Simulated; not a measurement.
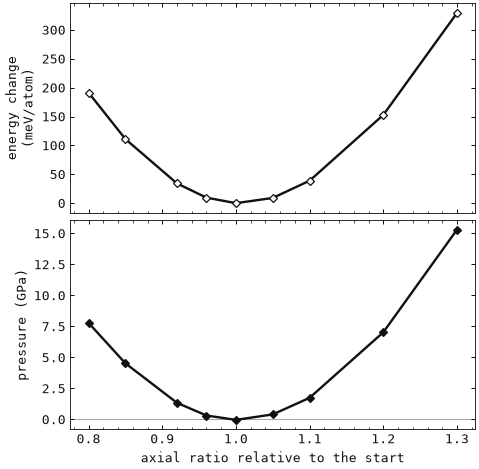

Figure. Energy change and pressure against relative axial ratio for Cu, space group P6_3/mmc (No. 194).

The energy change is 191 meV/atom at relative axial ratio 0.80 and 329 meV/atom at 1.30; the lowest computed point is at relative axial ratio 1.00 (0 meV/atom). The pressure goes from 7.8 GPa at relative axial ratio 0.80 to 15.3 GPa at 1.30, not monotonically, with a low of 0.0 GPa at 1.00.

Computed with an electronic-structure code: deformation of a crystal at fixed volume, lengths along the axis scaled against those across it, fractional coordinates fixed, by plane-wave density functional theory with PAW datasets, free energies less that of the undisturbed cell, pressure positive in compression; scalar-relativistic. Level: PBEsol, no spin polarisation.

```csv
setting,value
wave cutoff,420 eV
k mesh,30×30×16
occupations,Gaussian
smearing width,0.15 eV
k shift,"(0, 0, 0) (mesh steps)"
start,relaxed
path,axial
axis direction,"(0, 0, 1) (Cartesian unit vector)"
```

Starting cell:
```
CELL_PARAMETERS angstrom
2.52059 0.00000 0.00000
-1.26030 2.18290 0.00000
0.00000 0.00000 4.11652
ATOMIC_POSITIONS crystal
Cu 0.33333 0.66667 0.25000
Cu 0.66667 0.33333 0.75000
```

Caveats: the atomic fractions, and in a volume scan the shape, are frozen while scaling, which makes layered, chain and framework solids too stiff.

Cost: 9 of the runs behind this (PBEsol single point; inputs of 2 atoms) took 19 to 29 s of wall time each (median 20 s), on one thread of Arm Neoverse V1. Launch command: `dft run input.yaml --threads 1 --pin off --max-ram 2560MiB --backend cpu --events-out ev --progress --plain --runs-dir out`. The hosts were shared with other jobs. The program was a development build.
